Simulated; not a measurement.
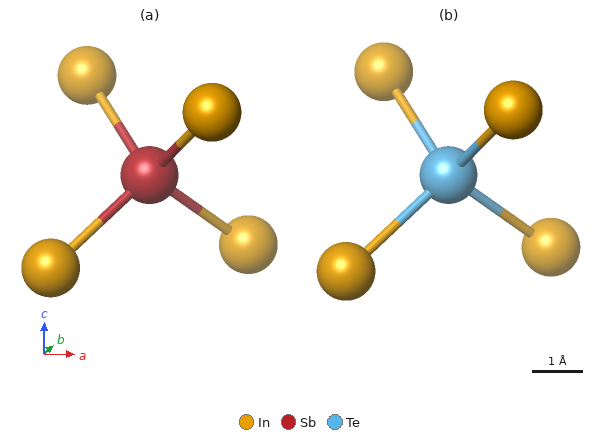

Left: perfect InSb. Right: the same region with one point defect, after relaxing the atoms in a supercell of 32 sites. The picture is a ball-and-stick view of the atoms within 3.8 Å of one point, seen slightly off an axis.

Method: DFT PBE, scalar-relativistic, plane waves, PAW. (plane-wave cutoff 420 eV; k-point mesh 3 × 3 × 3; occupations gaussian; smearing width 0.1 eV; no spin polarisation) The cell is small and the k-mesh coarse, so the numbers are rough. The axes drawn are those of the host's conventional cell.

### What kind of defect was made?

An antimony atom is replaced by tellurium.

The charge state of the cell is 0.

### What does the relaxation do around it?

In the host the Sb atom has 4 In at 2.87 Å; the Te atom ends with 4 In at 2.98 Å. Of the host's atoms, an indium atom moves furthest from its site, by 0.11 Å. Relaxing the atoms from the host's sites lowers the energy by 0.12 eV. At a tolerance of 0.02 Å the relaxed supercell has space group I-43m.

Wall times with 32 atoms in the input, where recorded: PBE single point, 50 s on 4 threads of Intel Xeon Platinum 8259CL (Skylake/Cascade Lake); PBE relaxation, 4.9 min on 4 threads of Arm Neoverse V1. Each time covers all that its run computed. The machines were shared, so the times are rough. The program was a development build.
